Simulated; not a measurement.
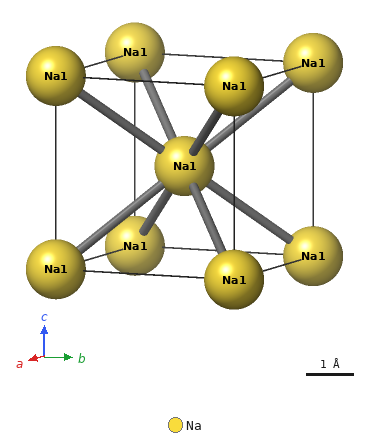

*The structure (ball-and-stick view of the cell 2 times as large as that of the calculation, set on its symmetry axes, seen slightly off an axis; atoms are numbered from 1 in the order of the input). An atom can appear more than once, as a periodic image.*

**Band-structure calculation of Na**

The run: band-structure calculation of Na (Im-3m, 1 atom in the cell). Method and program: DFT, PBEsol, PAW with the program's default frozen-core files, scalar-relativistic, no spin polarisation.

The structure derives from an entry of the Crystallography Open Database. It belongs to a series of runs on one base structure; here: functional pbesol, PAW files. Figures and captions count atoms from 1; the log counts them from 0 in places.

Input file:
```yaml
crystal:
  lattice:
    - [-2.1175, 2.1175, 2.1175]
    - [2.1175, -2.1175, 2.1175]
    - [2.1175, 2.1175, -2.1175]
  atoms:
    - { symbol: Na, position: [0.0, 0.0, 0.0] }
kpoints:
  mp_grid: { grid: [11, 11, 11] }
  band_path:
    path:
      - [0.0, 0.0, 0.0]
      - [0.5, -0.5, 0.5]
      - [0.0, 0.0, 0.5]
      - [0.0, 0.0, 0.0]
      - [0.25, 0.25, 0.25]
      - [0.5, -0.5, 0.5]
      - [0.25, 0.25, 0.25]
      - [0.0, 0.0, 0.5]
    npoints: 5
scf:
  occupations: { method: fermi_dirac, width: 0.03 }
hamiltonian:
  xc: pbesol
  pseudopotentials: { kind: paw }
output:
  forces: true
  stress: true
  eigenvalues: true
  efg: { contact_densities: true }
  write_density: true
  write_potential: true
  elf: true
  volumetric_format: npy
```

Machine: 1 thread of Arm Neoverse V1, 24 GiB of memory available, shared host.

Launched with:
```bash
dft run input.yaml --threads 1 --pin off --max-ram 2048MiB --backend cpu --events-out ev --progress --plain --runs-dir out
```

Output:
```
Engine: dft, aarch64-unknown-linux-gnu
Pseudopotentials: kind: paw
Pseudopotential: Na, paw, valence charge 9, recommended cutoff 420 eV (normal), Na.paw
Functional definition: PBEsol
  exchange = pbesol_x
  correlation = pbesol_c
Crystal: 1 atoms, lattice volume = 37.978 Å³
Basis set: ecut = 420 eV, 767 PW (Γ), exchange–correlation on 50×50×50 points (8 copies of the dense FFT grid, shifted against one another)
Bands: 9, of which v1, the nominal top of the filled ones, is band 5 counted from 1 (4 counted from 0)
Symmetry: 48 space group operations
Space group: Im-3m (ITA 229), of the structure as read, at distance tolerance 3.4e-5 Å
k-points: 56 of 1331
Non-local potential: Na, projectors of the file, l = 0: 3, l = 1: 2, l = 2: 1
PAW form: soft (Blöchl's): semilocal exchange-correlation on the pseudo side does not see the compensation charge
PAW frozen core: Na, regenerated for the run's functional, and the local potential with it (the file was generated under x = pbe(κ = 0.804, μ = 0.2195149727645171), c = pbe(β = 0.06672455060314922))
PAW one-centre angular grid: Na, 110 points (default); XC on 64 Gauss nodes
Initial density: superposition of atomic densities (neutral atoms: chi_scale 0, normalization atom), corrected by the library's trained network
Initial wavefunctions: pseudopotential atomic-orbital guess
Functional: x = pbesol(κ = 0.804, μ = 0.12345679012345678), c = pbesol(β = 0.046)
SCF iter   1: F=—  HF=-1475.871225 eV  |F-HF|=—  |Δ(HF+E_count)|=         —  Δρ=1.60e-3  dr2=4.31e-4  ethr=1.77e-3  ⟨swp⟩=5.8  Hψ=3368  notcnv=0
preconditioner: auto → none  [insulator: Δε(μ)=0.134 eV  Ē_g=7.739 eV  σ=0.030 eV  W_gap=0.75  n_scr=12 (ndim 8)  ℏωp=6.0 eV  f_vac=0.000  D(μ)=0.41/eV (n_scr^D=0)  ε∞_Penn≈1.6]
SCF iter   2: F=—  HF=-1475.870697 eV  |F-HF|=—  |Δ(HF+E_count)|=   5.28e-4  Δρ=3.29e-4  dr2=1.63e-5  ethr=4.79e-6  ⟨swp⟩=2.1  Hψ=1308  notcnv=0  defer=3
SCF iter   3: F=—  HF=-1475.870714 eV  |F-HF|=—  |Δ(HF+E_count)|=   1.65e-5  Δρ=8.35e-5  dr2=1.50e-6  ethr=1.81e-7  ⟨swp⟩=2.0  Hψ=713  notcnv=0  defer=4
SCF iter   4: F=—  HF=-1475.870717 eV  |F-HF|=—  |Δ(HF+E_count)|=   2.99e-6  Δρ=3.21e-5  dr2=1.26e-7  ethr=1.67e-8  ⟨swp⟩=2.0  Hψ=739  notcnv=0  defer=4
iter 5 did not close the SCF: its close was put off for the readings that it lacked (scf_convergence_deferred on its scf_iter line)
SCF iter   5: F=-1475.870717 eV  HF=-1475.870717 eV  |F-HF|=1.22e-8  |Δ(HF+E_count)|=   1.18e-7  Δρ=7.61e-6  dr2=6.85e-9  ethr=1.40e-9  ⟨swp⟩=2.0  Hψ=711  notcnv=0  defer=4
SCF iter   6: F=-1475.870717 eV  HF=-1475.870717 eV  |F-HF|=1.18e-11  |Δ(HF+E_count)|=   5.62e-9  Δρ=2.50e-7  dr2=6.74e-12  ethr=7.62e-11  ⟨swp⟩=5.4  Hψ=2447  notcnv=0
SCF 1 converged in 6 iterations: F = -1475.870717 eV  dr2 = 6.74e-12
  greatest PAW one-centre occupation: 0.999 electrons in one spin orbital (limit 2), on the Na atom at site 0 (counted from 0), in its partial waves of l = 0
```

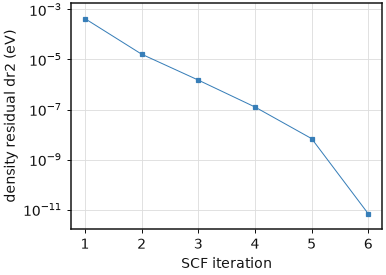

*Convergence of the self-consistent field: density residual dr2 against the SCF iteration.*

The residual falls at every step.

```
NSCF: frozen V_eff on 36 k-points
SCF converged after 6 iterations
Free energy (F): -1475.870717 eV
Harris-Foulkes:  -1475.870717 eV  (|F-HF|=1.18e-11)
Internal energy: -1475.869516 eV  (E = F + TS)
E sigma→0 (E₀):  -1475.870116 eV
Entropy (-TS):   -0.001201 eV (-1.201 meV/atom)
Fermi energy:    1.623830 eV
--- Per-component energies (eV) ---
  E_band       = -241.158917
  E_kinetic    = 120.099035
  E_local      = -1449.908419  (includes V_loc(G=0)·N_el)
  E_nonlocal   = 115.840676
  E_hartree    = 530.240113
  E_xc         = -37.594947
  E_vxc        = -48.590153  (∫ρ·V_xc dr)
  E_paw        = -253.455735  (= ΣΔE_a)
  E_vpaw       = -39.080337  (= ΣTr[D̂ρ^β])
  E_aug_tail   = -0.000023  (compensation charges beyond the density's cutoff)
  E_ewald      = -501.144910
  E_core_change = 0.054694  (= ΣΔE_core)
  E_smearing   = -0.001201  (= −TS)
  E_closure    = 0.000000  (closes the sum)
  Σ components = -1475.870717   (vs F -1475.870717, Δ=0.00e0)
--- Forces (eV/Å), atoms counted from 1 ---
  atom   1  Na     0.00000000     0.00000000    -0.00000000
  max |Σ_I F_I| component: 3.13e-32 eV/Å
--- Stress (GPa, compression-positive) ---
       -0.341276      -0.000000       0.000000
       -0.000000      -0.341276      -0.000000
        0.000000       0.000000      -0.341276
  P = ⅓ Tr σ = -0.3413 GPa (-3.413 kbar)
--- PAW observables at the nuclei: V_zz in 10²¹ V/m², potentials from the cell's mean, atoms counted from 1 ---
  atom   1  Na V_zz =    -0.000000   η = 0.0000   by run symmetry: forbidden
            electrostatic potential = -971.106815 V   contact ρ = 5878.327592 e/Å³
--- Band table (eV; the first three rows and the last of 56) ---
  k-point 0: bands = ["-51.1272", "-23.1949", "-23.1949", "-23.1949", "-1.6062", "13.1733", "13.1733", "13.1733", "14.1698"]
  k-point 1: bands = ["-51.1271", "-23.1975", "-23.1958", "-23.1949", "-1.4634", "11.4998", "12.3750", "12.6576", "13.2102"]
  k-point 2: bands = ["-51.1267", "-23.2046", "-23.1982", "-23.1949", "-1.0373", "9.1745", "11.3545", "11.8907", "12.2353"]
  k-point 55: bands = ["-51.1240", "-23.2188", "-23.2184", "-23.2184", "5.0535", "6.1554", "6.4797", "6.4797", "7.2911"]
```

File bands.tsv:
```
# k_distance	band_0	band_1	band_2	band_3	band_4	band_5	band_6	band_7	band_8
# fermi_ev = 1.623830
# lock_threshold_ev = 1e-6
# [0, 0, 0] at k_distance = 0.000000
# [0.5, -0.5, 0.5] at k_distance = 1.483633
# [0, 0, 0.5] at k_distance = 2.532720
# [0, 0, 0] at k_distance = 3.581807
# [0.25, 0.25, 0.25] at k_distance = 4.866670
# [0.5, -0.5, 0.5] at k_distance = 6.151534
# [0.25, 0.25, 0.25] at k_distance = 7.436398
# [0, 0, 0.5] at k_distance = 8.178214
# levels_relative_to = fermi_ev
# free_energy_ev = -1475.870717
# largest_residual_norms_ev = 2.886e-4 3.238e-4 3.968e-4 3.982e-4 1.195e-3 1.083e-3 1.283e-3 2.041e-3 1.933e-3
0.000000	-52.751043	-24.818720	-24.818720	-24.818720	-3.230029	11.549510	11.549510	11.549510	12.545940
0.296727	-52.750700	-24.822741	-24.820881	-24.820881	-2.885142	9.510103	9.510103	9.801868	11.251263
0.593453	-52.749834	-24.831528	-24.826673	-24.826673	-1.863583	7.443741	7.443741	7.468809	9.382447
0.890180	-52.748826	-24.838935	-24.834101	-24.834101	-0.202233	5.799170	5.966797	5.966797	7.746821
1.186906	-52.748062	-24.842166	-24.840325	-24.840325	2.031310	4.796749	5.087353	5.087353	6.481167
1.483633	-52.747782	-24.842753	-24.842753	-24.842753	4.462521	4.462521	4.795723	4.795723	4.795723
1.693450	-52.747920	-24.843611	-24.841532	-24.840468	3.209398	3.635018	4.941379	5.333104	6.371804
1.903268	-52.748282	-24.845856	-24.838334	-24.834467	2.122538	2.643539	5.378826	5.993054	8.425601
2.113085	-52.748730	-24.848633	-24.834381	-24.827012	1.348405	1.855829	6.108135	6.896286	10.803338
2.322902	-52.749093	-24.850881	-24.831181	-24.820951	0.885438	1.360834	7.118194	8.068540	10.260120
2.532720	-52.749231	-24.851740	-24.829958	-24.818629	0.731404	1.192640	8.083773	8.983137	9.109428
2.742537	-52.749404	-24.848618	-24.828886	-24.818638	-0.532227	2.749136	8.248163	9.111481	9.257413
2.952355	-52.749857	-24.840412	-24.826077	-24.818659	-1.695230	4.791535	8.739704	9.495599	9.702080
3.162172	-52.750417	-24.830207	-24.822603	-24.818687	-2.542489	7.103687	9.550632	10.127548	10.444568
3.371989	-52.750870	-24.821902	-24.819792	-24.818710	-3.057300	9.640019	10.643005	10.955551	11.479133
3.581807	-52.751043	-24.818720	-24.818720	-24.818720	-3.230029	11.549510	11.549510	11.549510	12.545940
3.838779	-52.750789	-24.823836	-24.819281	-24.819281	-2.971153	9.534912	9.534912	10.323238	12.323638
4.095752	-52.750182	-24.835122	-24.821139	-24.821139	-2.202012	7.121443	7.121443	8.389395	13.041825
4.352725	-52.749566	-24.843742	-24.824556	-24.824556	-0.944236	5.160366	5.160366	6.564637	14.254047
4.609698	-52.749215	-24.843279	-24.829375	-24.829375	0.758827	3.674730	3.674730	5.084177	15.873323
4.866670	-52.749141	-24.834733	-24.834733	-24.834733	2.662938	2.662938	2.662938	4.277809	17.088898
5.123643	-52.749119	-24.839338	-24.839338	-24.825474	2.120518	2.120518	3.030111	5.927125	14.706843
5.380616	-52.748903	-24.842174	-24.842174	-24.823120	2.044176	2.044176	3.013843	8.875194	11.512333
5.637589	-52.748455	-24.843120	-24.843120	-24.829302	2.433078	2.433078	3.427505	8.740558	8.740558
5.894561	-52.747984	-24.842964	-24.842964	-24.838481	3.287688	3.287688	4.210761	6.449893	6.449893
6.151534	-52.747782	-24.842753	-24.842753	-24.842753	4.462521	4.462521	4.795723	4.795723	4.795723
6.408507	-52.747984	-24.842964	-24.842964	-24.838481	3.287688	3.287688	4.210761	6.449893	6.449893
6.665480	-52.748455	-24.843120	-24.843120	-24.829302	2.433078	2.433078	3.427505	8.740558	8.740558
6.922452	-52.748903	-24.842174	-24.842174	-24.823120	2.044176	2.044176	3.013843	8.875194	11.512333
7.179425	-52.749119	-24.839338	-24.839338	-24.825474	2.120518	2.120518	3.030111	5.927125	14.706843
7.436398	-52.749141	-24.834733	-24.834733	-24.834733	2.662938	2.662938	2.662938	4.277809	17.088898
7.584761	-52.749150	-24.839892	-24.834278	-24.829661	1.965282	2.376708	3.518330	4.716177	16.101857
7.733125	-52.749172	-24.844620	-24.833083	-24.825159	1.424358	1.906244	4.531719	5.641162	14.111428
7.881488	-52.749200	-24.848422	-24.831608	-24.821636	1.039012	1.518907	5.700517	6.777340	12.142916
8.029851	-52.749222	-24.850887	-24.830415	-24.819397	0.808248	1.275265	7.006607	8.031659	10.349781
8.178214	-52.749231	-24.851740	-24.829958	-24.818629	0.731404	1.192640	8.083773	8.983137	9.109428
```

File v_z.tsv:
```
# z_ang	v_es[eV]	v_tot[eV]
# format = dft-planar-average/11
# xc	pbesol
# density_cutoff_ev	1680
# datasets	Na=:simpson_from_first_knot:soft:shift=-749619
# lattice	-2.117500000	2.117500000	2.117500000
# lattice	2.117500000	-2.117500000	2.117500000
# lattice	2.117500000	2.117500000	-2.117500000
# sites	1
# site	11	0.000000000	0.000000000	0.000000000
0.000000	-4.327681e0	-1.189912e1
0.146705	-3.985961e0	-1.150094e1
0.293409	-3.037617e0	-1.038737e1
0.440114	-1.702128e0	-8.785693e0
0.586819	-2.942089e-1	-7.028839e0
0.733524	8.913411e-1	-5.447553e0
0.880228	1.730658e0	-4.224031e0
1.026933	2.297691e0	-3.360118e0
1.173638	2.711557e0	-2.760118e0
1.320342	3.026350e0	-2.354711e0
1.467047	3.257400e0	-2.137533e0
1.613752	3.410264e0	-2.032163e0
1.760456	3.486303e0	-1.953245e0
1.907161	3.486303e0	-1.953245e0
2.053866	3.410264e0	-2.032163e0
2.200571	3.257400e0	-2.137533e0
2.347275	3.026350e0	-2.354711e0
2.493980	2.711557e0	-2.760118e0
2.640685	2.297691e0	-3.360118e0
2.787389	1.730658e0	-4.224031e0
2.934094	8.913411e-1	-5.447553e0
3.080799	-2.942089e-1	-7.028839e0
3.227503	-1.702128e0	-8.785693e0
3.374208	-3.037617e0	-1.038737e1
3.520913	-3.985961e0	-1.150094e1
```

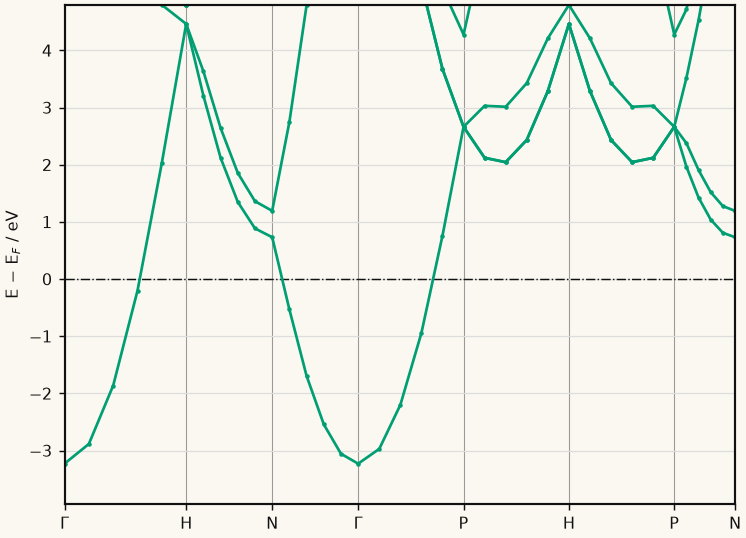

*Band structure along Γ–H–N–Γ–P–H–P–N, with energies from the Fermi level.*

Bands cross the Fermi level: a metal at this level of theory.

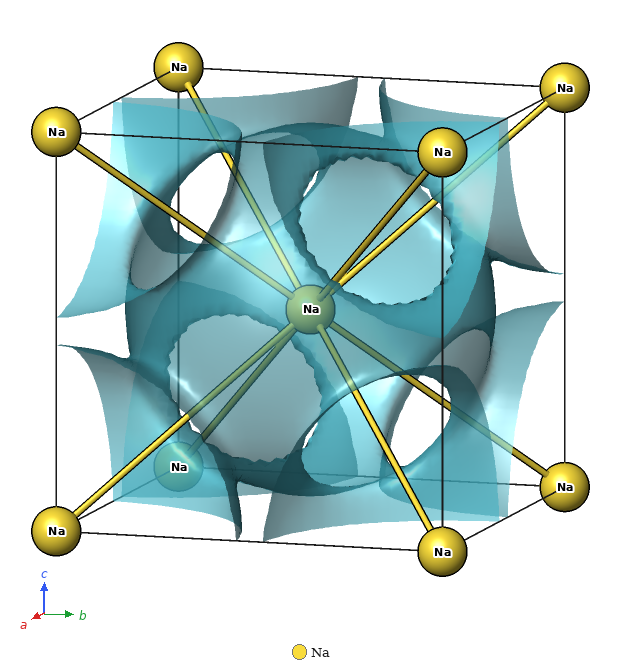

*Isosurface of the electron localisation function at 0.5 (cyan), seen slightly off an axis. Only the valence region is drawn (cores and ρ < 0.01 e/Å³ removed). Sticks mark near contacts. The outline is the cell set on symmetry axes.*

Values along some short contacts: Na–Na (3.67 Å): the ELF is about 0.40 at the midpoint, which marks nearly free electrons, as in a simple metal. The plotted fields are those of the smooth pseudo-waves, so they aren't physical inside the PAW spheres.

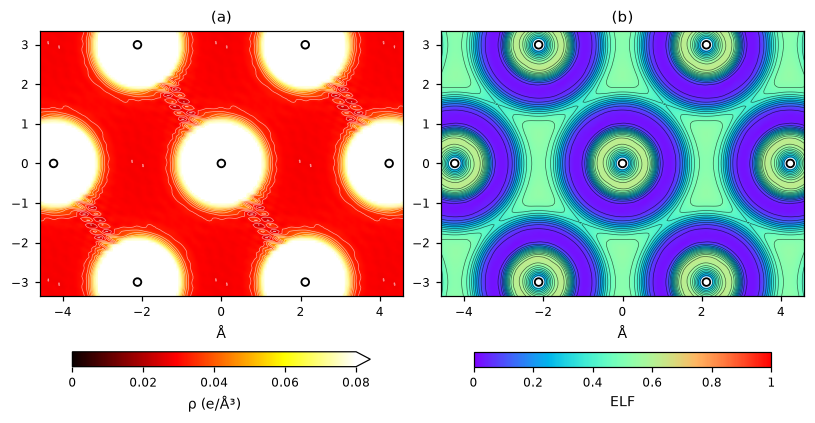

*(a) valence electron density; (b) electron localisation function on the (101̄) plane of the conventional cell. Circles mark the nuclei in the plane (Na).*

Na–Na (3.67 Å): the density is about 0.03 e/Å³ at the midpoint; the ELF is about 0.40 at the midpoint, which marks nearly free electrons, as in a simple metal. Away from the nuclei the density in this plane falls to 0.02 e/Å³ at its lowest. The ELF has a maximum of about 0.55 in the space between the atoms. The strong features right at Na lie inside the PAW spheres (semicore, d or f shells) and say nothing about bonding.

Summary:

- outcome: converged
- space group (tolerance 0.01 Å): Im-3m (229)
- electrons treated: 9
- free energy: −1475.8707 eV
- Fermi energy: 1.624 eV
- pressure: −0.34 GPa
- field gradient V_zz (10²¹ V/m²): zero at all sites
- electronic character: metal
- largest force (length of the vector): under 0.001 eV/Å
- wall time: 2.5 s
- peak memory: 0.29 GiB
